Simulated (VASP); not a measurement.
## BaS: 7 runs along one coordinate

System: BaS (Fm-3m, 2 atoms in the cell).
Method: Kohn-Sham DFT of a periodic cell, PBE, VASP PAW PBE potentials, recommended, no spin polarisation (VASP 6.6.1).

The 7 runs differ only in the geometry, by an even scaling of the cell at fixed fractional positions. The structure derives from an entry of the Crystallography Open Database.

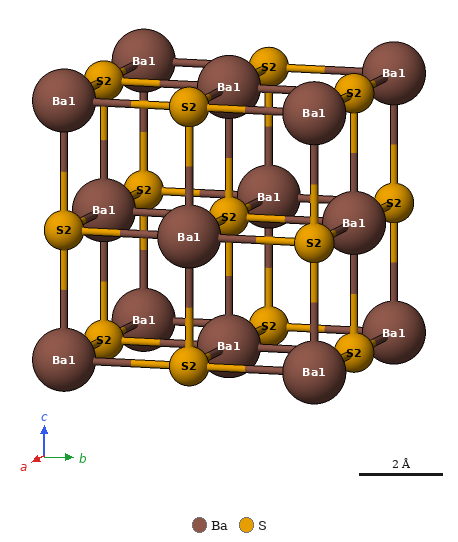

Figure 1. The structure of run 4 (ball-and-stick view of the cell 4 times as large as that of the calculation, set on its symmetry axes, seen slightly off an axis; atoms are numbered from 1 in the order of the input).

## INCAR of run 4
```
SYSTEM = BaS
PREC = Accurate
ENCUT = 520
EDIFF = 1E-7
ISMEAR = -1
SIGMA = 0.05
LREAL = .False.
LASPH = .True.
NELM = 60
ALGO = Normal
ISIF = 2
LWAVE = .False.
LCHARG = .False.
GGA = PE
NBANDS = 15
```

## KPOINTS of run 4
```
Automatic mesh
0
Gamma
  7 7 7
  0 0 0
```

## POSCAR of run 4
```
BaS
1.0
    0.0000000000      3.1937500000      3.1937500000
    3.1937500000      0.0000000000      3.1937500000
    3.1937500000      3.1937500000      0.0000000000
Ba S
1 1
Direct
    0.0000000000      0.0000000000      0.0000000000
    0.5000000000      0.5000000000      0.5000000000
```

Command:
```bash
cat potpaw_PBE.64/Ba_sv/POTCAR potpaw_PBE.64/S/POTCAR > POTCAR
mpirun -np 1 vasp_std > vasp.out
```

Lattice vectors (Å) and fractional positions of run 4:
```
   0.000000    3.193750    3.193750
   3.193750    0.000000    3.193750
   3.193750    3.193750    0.000000
Ba  0.000000  0.000000  0.000000
S   0.500000  0.500000  0.500000
```

Run 2 has the same physical settings and fractional positions; its lattice vectors (Å) are:
```
   0.000000    3.150586    3.150586
   3.150586    0.000000    3.150586
   3.150586    3.150586    0.000000
```

## Results, with one run withheld

```csv
run,volume per atom (Å³),"free energy per atom, from the lowest run given (meV)",pressure (GPa),gap on the mesh (eV)
1,30.622,41.74,4.80,2.05
2,31.273,?,?,?
3,31.925,12.46,2.43,2.13
4,32.576,4.56,1.43,2.17
5,33.228,0.53,0.52,2.20
6,33.879,0.00,−0.29,2.23
7,34.531,2.61,−1.02,2.25
```

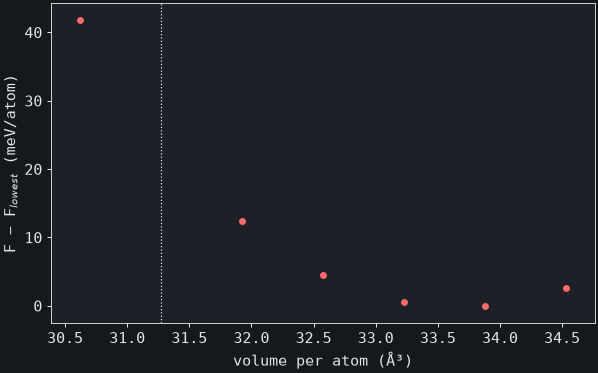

Figure 2. Free energy per atom of the runs given; the dotted line marks run 2.

What should run 2 give?

A cubic polynomial in V^(−2/3) (the Birch–Murnaghan form), fitted to the 6 runs given, misses them by under 0.01 meV per atom. With x = V^(−2/3) − 0.09769 Å⁻², it reads F = 3.1123 + 3759.7 x + 1.0754e+06 x² + 2.6701e+06 x³ (meV per atom). At run 2 it gives 24.70 meV per atom, and the run itself gives 24.70. The slope of the fit gives a pressure −dF/dV of 3.58 GPa there, and the run prints 3.55 GPa. The fit has its minimum at 33.656 Å³ per atom, where V d²F/dV² gives 41.3 GPa: the bulk modulus at this level, since symmetry fixes the shape and the positions. The gap on the mesh goes, without turning, from 2.05 eV in run 1 to 2.25 eV in run 7; run 2 has 2.09 eV. These are gaps of this functional on this mesh, which can miss the band edges; they aren't the measured gap.

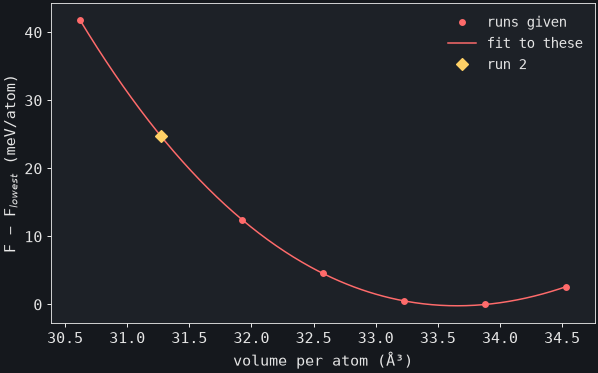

Figure 3. The fit and the withheld run.

## OSZICAR and lines of OUTCAR (run 2)
```
N       E                     dE             d eps       ncg     rms          rms(c)
DAV:   1     0.846035526835E+02    0.84604E+02   -0.69743E+03   600   0.937E+02
DAV:   2    -0.592329044275E+01   -0.90527E+02   -0.81606E+02   841   0.168E+02
DAV:   3    -0.105414733242E+02   -0.46182E+01   -0.45814E+01   786   0.404E+01
DAV:   4    -0.106122071307E+02   -0.70734E-01   -0.70711E-01   786   0.529E+00
DAV:   5    -0.106140080082E+02   -0.18009E-02   -0.18009E-02   805   0.734E-01    0.510E+00
DAV:   6    -0.101296813215E+02    0.48433E+00   -0.65017E-01   684   0.490E+00    0.352E+00
DAV:   7    -0.101302826262E+02   -0.60130E-03   -0.18497E-01   790   0.244E+00    0.217E+00
DAV:   8    -0.101434215102E+02   -0.13139E-01   -0.24076E-02   677   0.114E+00    0.212E-01
DAV:   9    -0.101435816814E+02   -0.16017E-03   -0.31525E-03   782   0.409E-01    0.124E-01
DAV:  10    -0.101443682320E+02   -0.78655E-03   -0.92509E-04   635   0.213E-01    0.350E-02
DAV:  11    -0.101444307550E+02   -0.62523E-04   -0.91504E-05   747   0.595E-02    0.960E-03
DAV:  12    -0.101444329409E+02   -0.21859E-05   -0.48845E-06   705   0.144E-02    0.495E-03
DAV:  13    -0.101444329010E+02    0.39915E-07   -0.25700E-07   760   0.296E-03
   1 F= -.10144433E+02 E0= -.10144433E+02  d E =-.834381E-10
[... from OUTCAR:]
  free energy    TOTEN  =       -10.14443290 eV
  energy without entropy =      -10.14443290  energy(sigma->0) =      -10.14443290
 E-fermi :   2.6850     XC(G=0):  -8.7969     alpha+bet :-10.0963
  free  energy   TOTEN  =       -10.1444329010 eV
  energy  without entropy=      -10.1444329009  energy(sigma->0) =      -10.14443290
```

Wall times with 2 atoms in the input: PBE single point, 14 s; PBE equation of state (6 runs), 20 to 26 s each. They ran on one MPI rank of Intel Xeon Platinum 8488C (Sapphire Rapids). The times give a sense of scale, and aren't a controlled comparison. The hosts were shared with other jobs.
